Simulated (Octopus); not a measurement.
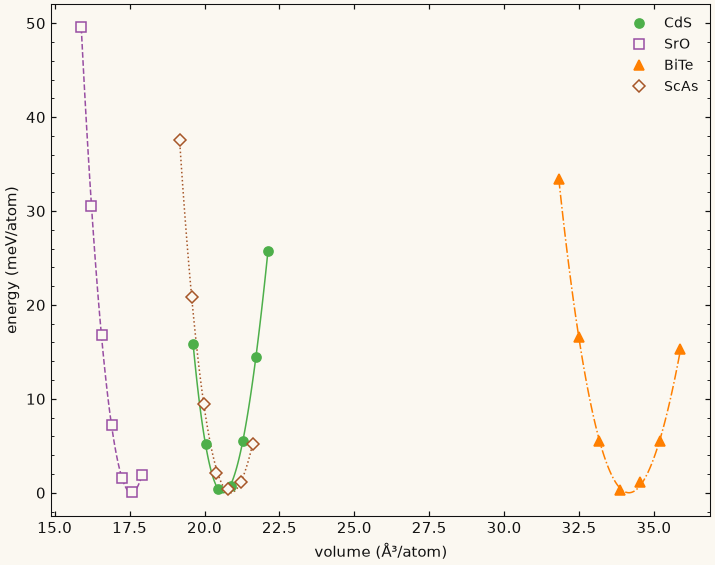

Plotted: energy against volume, with one curve for each compound, for BiTe, CdS, ScAs and SrO (all in space group Fm-3m (No. 225)).

How it was computed, with Octopus 16.4: DFT on a real-space grid with pseudopotentials, no spin polarisation; energies at scaled volumes of the given cell, shape and fractions fixed, counted from the fit's minimum, third-order Birch-Murnaghan fit. Level: PBE.

```json
{"setting": "occupations", "value": "Fermi–Dirac"}
{"setting": "smearing width", "value": "0.05 eV"}
{"setting": "potentials", "value": "pseudodojo_pbe"}
```

Settings that differ: CdS: k mesh 8×8×8; SrO: k mesh 9×9×9; BiTe: k mesh 7×7×7; ScAs: k mesh 8×8×8.

Q: Order the curves by fitted equilibrium volume, smallest first.

A: SrO 17.561, CdS 20.621, ScAs 20.875, BiTe 34.165 Å³/atom.

Q: Order the curves by fitted bulk modulus, smallest first.

A: BiTe 60.4, ScAs 70.4, SrO 87.1, CdS 91.5 GPa.

Keep in mind: spin-orbit coupling left out, heavy elements (BiTe).

Cost: 32 timed runs behind this (PBE equation of state; inputs of 2 atoms) needed 4.5 to 56 min of wall time each (median 5.8 min), on one thread of Arm Neoverse V1 or Arm Neoverse V2. The hosts were shared with other jobs.
